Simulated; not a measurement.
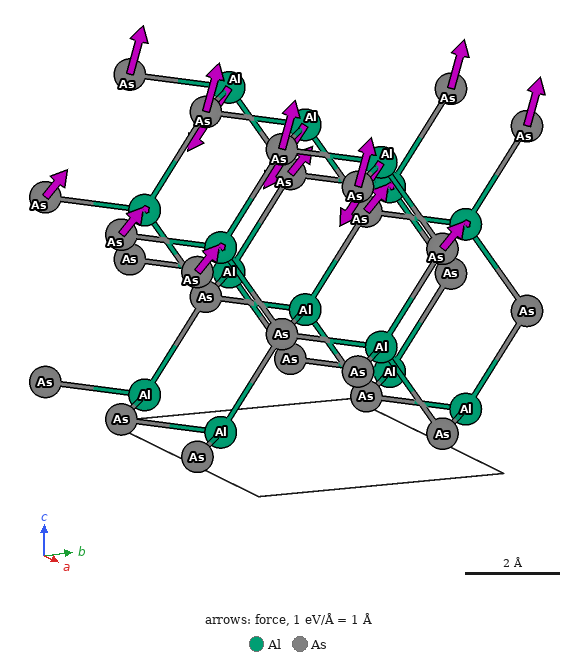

Starting geometry of a slab of composition AlAs (cut from the F-43m phase) with the computed forces as purple arrows. Style: ball-and-stick. Shown: the cell of the calculation, outlined in the plane, without the vacuum (origin shifted), slightly off an axis.

Case: clean slab, lower half held. The slab is the (1 1 0) face of AlAs. 8 atoms are held fixed.

Theory: DFT PBE, scalar-relativistic, plane waves, PAW. Set-up: plane-wave cutoff 420 eV; k-point mesh 4 × 5 × 1; occupations gaussian; smearing width 0.05 eV; no spin polarisation; dipole correction; atoms relaxed in a fixed cell; force threshold 0.03 eV/Å; at most 70 steps.

**What follows when this structure is relaxed?**

It isn't relaxed: the largest force vector, on Al atoms, is 1.66 eV/Å. The final displacements follow the starting forces only in part (cosine between the two patterns 0.83). Over 4 geometry steps the energy falls by 1.253 eV per cell of the calculation. The largest force component left free by the constraints goes from 1.3 to 0.016 eV/Å. The largest moves, 0.63 Å, are those of Al atoms. Largest moves by element: Al 0.63 Å, As 0.27 Å. The cell doesn't change. Among the contacts that change: Al–As 2.480 → 2.553 Å, Al–As 2.480 → 2.425 Å, Al–As 2.480 → 2.504 Å, Al–As 2.480 → 2.474 Å. Among the angles between lasting bonds that change: Al–As–Al 109.5° → 90.2°, Al–As–Al 109.5° → 93.8°, As–Al–As 109.5° → 123.5°.

Cost: a run of the PBE relaxation behind this (16 atoms in its input) needed 2.2 min of wall time on 4 threads of Arm Neoverse V1, with a peak memory of 2.3 GiB. Launch command: `dft run input.yaml --threads 4 --pin off --max-ram 10240MiB --backend cpu --events-out ev --progress --plain --runs-dir out`. The host was shared, and the program was a development build.
